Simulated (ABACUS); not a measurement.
# ThS: 6 runs along one coordinate

System: ThS (Fm-3m, 2 atoms in the cell).
Method: Kohn-Sham DFT of a periodic cell, PBE, PseudoDojo NC SR 0.4.1 PBE standard, unnamed-code NC actinides, no spin polarisation (ABACUS 3.10.1).

The 6 runs differ only in the geometry, by an even scaling of the cell at fixed fractional positions. The structure derives from an entry of the Crystallography Open Database.

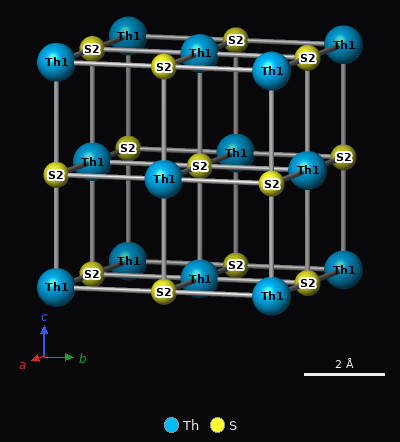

Figure 1. The structure of run 4 (ball-and-stick view of the cell 4 times as large as that of the calculation, set on its symmetry axes, seen slightly off an axis; atoms are numbered from 1 in the order of the input).

## Input of run 4
```
INPUT_PARAMETERS
suffix              ThS
calculation         scf
basis_type          pw
pseudo_dir          ./
symmetry            1
dft_functional      pbe
ecutwfc             70
pseudo_rcut         10
nspin               1
nbands              18
ks_solver           dav
smearing_method     fd
smearing_sigma      0.00367493
scf_thr             1e-08
scf_nmax            100
mixing_type         broyden
mixing_beta         0.7
cal_force           1
cal_stress          1
kpar                4
```

## File STRU of run 4
```
ATOMIC_SPECIES
Th 232.0377 Th.upf
S 32.0600 S.upf

LATTICE_CONSTANT
1.8897261246

LATTICE_VECTORS
0.0000000000 2.8598151179 2.8598151179
2.8598151179 0.0000000000 2.8598151179
2.8598151179 2.8598151179 0.0000000000

ATOMIC_POSITIONS
Direct

Th
0.0
1
0.0000000000 0.0000000000 0.0000000000 1 1 1

S
0.0
1
0.5000000000 0.5000000000 0.5000000000 1 1 1
```

## File KPT of run 4
```
K_POINTS
0
Gamma
8 8 8 0 0 0
```

Command:
```bash
OMP_NUM_THREADS=1 mpirun -np 4 abacus > log
```

Lattice vectors (Å) and fractional positions of run 4:
```
   0.000000    2.859815    2.859815
   2.859815    0.000000    2.859815
   2.859815    2.859815    0.000000
Th  0.000000  0.000000  0.000000
S   0.500000  0.500000  0.500000
```

Run 2 differs from it as follows:
```diff
-0.0000000000 2.8598151179 2.8598151179
-2.8598151179 0.0000000000 2.8598151179
-2.8598151179 2.8598151179 0.0000000000
+0.0000000000 2.8219323114 2.8219323114
+2.8219323114 0.0000000000 2.8219323114
+2.8219323114 2.8219323114 0.0000000000
```

## Results, with one run withheld

```tsv
run	volume per atom (Å³)	free energy per atom, from the lowest run given (meV)	pressure (GPa)
1	22.013	33.39	8.21
2	22.472	?	?
3	22.931	3.44	2.44
4	23.389	0.00	−0.01
5	23.848	3.21	−2.22
6	24.306	12.38	−4.19
```

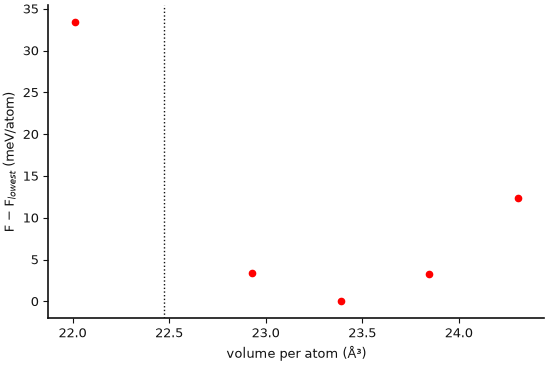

Figure 2. Free energy per atom of the runs given; the dotted line marks run 2.

Estimate the energy of run 2 from the others.

A cubic polynomial in V^(−2/3) (the Birch–Murnaghan form), fitted to the 5 runs given, misses them by under 0.01 meV per atom. With x = V^(−2/3) − 0.12267 Å⁻², it reads F = 0.2087 + 1040 x + 1.3031e+06 x² + 2.3024e+06 x³ (meV per atom). At run 2 it gives 14.29 meV per atom, and the run itself gives 14.28. The slope of the fit gives a pressure −dF/dV of 5.18 GPa there, and the run prints 5.17 GPa. The fit has its minimum at 23.389 Å³ per atom, where V d²F/dV² gives 118 GPa: the bulk modulus at this level, since symmetry fixes the shape and the positions.

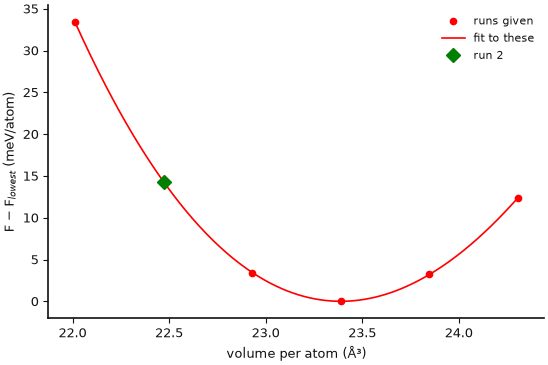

Figure 3. The fit and the withheld run.

## Some lines of the output (run 2)
```
[...]
                          Volume (Bohr^3) = 303.296
                             Volume (A^3) = 44.9437
 E_Fermi        1.3129917723         17.8641695308
 E_Fermi        1.3014256667         17.7068045910
 E_Fermi        1.3085222066         17.8033579694
 E_Fermi        1.3081862202         17.7987866394
 E_Fermi        1.3082563484         17.7997407824
 E_Fermi        1.3083638295         17.8012031385
 E_KS(sigma->0) -369.2756286682      -5024.2526824197
 E_Fermi        1.3083243748         17.8006663301
 final etot is -5024.2606977 eV
 EFERMI = 17.80066633 eV
 TOTAL-PRESSURE: 51.676365 KBAR
 !FINAL_ETOT_IS -5024.2606977268187620 eV
```

Notes: Spin–orbit coupling is left out, which matters for Th.

Run times: 6 timed runs behind this (PBE equation of state; inputs of 2 atoms) took 9.6 to 15 s of wall time each (median 14 s), on 4 MPI ranks of Intel Xeon Platinum 8375C (Ice Lake). The hosts were shared, so the times are rough.
